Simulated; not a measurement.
LiAu

The calculation's input:

```
crystal:
  lattice:
    - [3.1245311603, 0.0, 0.0]
    - [0.0, 3.1245311603, 0.0]
    - [0.0, 0.0, 3.1245311603]
  atoms:
    - { symbol: Au, position: [0.5, 0.5, 0.5] }
    - { symbol: Li, position: [0.0, 0.0, 0.0] }
hamiltonian:
  xc: pbe
  pseudopotentials: { kind: paw }
kpoints:
  mp_grid: { grid: [9, 9, 9] }
scf:
  occupations: { method: fermi_dirac, width: 0.05 }
output:
  forces: true
  stress: true
  eigenvalues: true
  write_density: true
  write_potential: true
  elf: true
  volumetric_format: npy
```

Launched as:

```sh
dft run input.yaml --threads 2 --pin off --max-ram 5120MiB --backend cpu --events-out ev --progress --plain --runs-dir out
```

Below, planes, directions and counts refer to the conventional cell (a = 3.12 Å, b = 3.12 Å, c = 3.12 Å, α = 90.00°, β = 90.00°, γ = 90.00°).

Space group Pm-3m; a cell that goes back to a database of computed crystals (as listed there, or changed since), not necessarily the ambient phase.

The calculation used Kohn-Sham DFT of a periodic cell, PBE, built-in PAW.

Question: What will maps of the valence pseudo-density and electron localisation function show?

Answer: Li–Au (2.71 Å): the density is about 0.23 e/Å³ at the midpoint; the ELF is about 0.30 at the midpoint.

Question: Does the calculation give a band gap?

Answer: It is metallic or semimetallic at this level of theory: no gap opens.

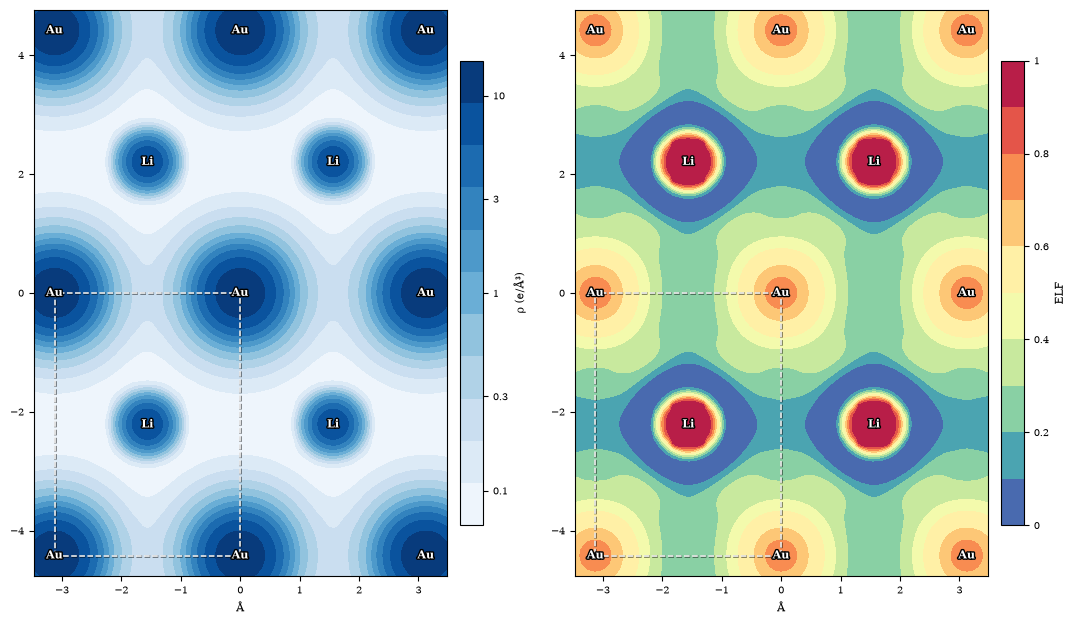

Computed valence pseudo-density and electron localisation function on the (011̄) plane of the conventional cell, in this order. 

Timing: the PBE single point behind this (2 atoms in its input) took 1.6 s of wall time on 2 threads of Intel Xeon at 2.7 GHz, with a peak memory of 0.32 GiB. The host was shared with other jobs. The program was a development build.
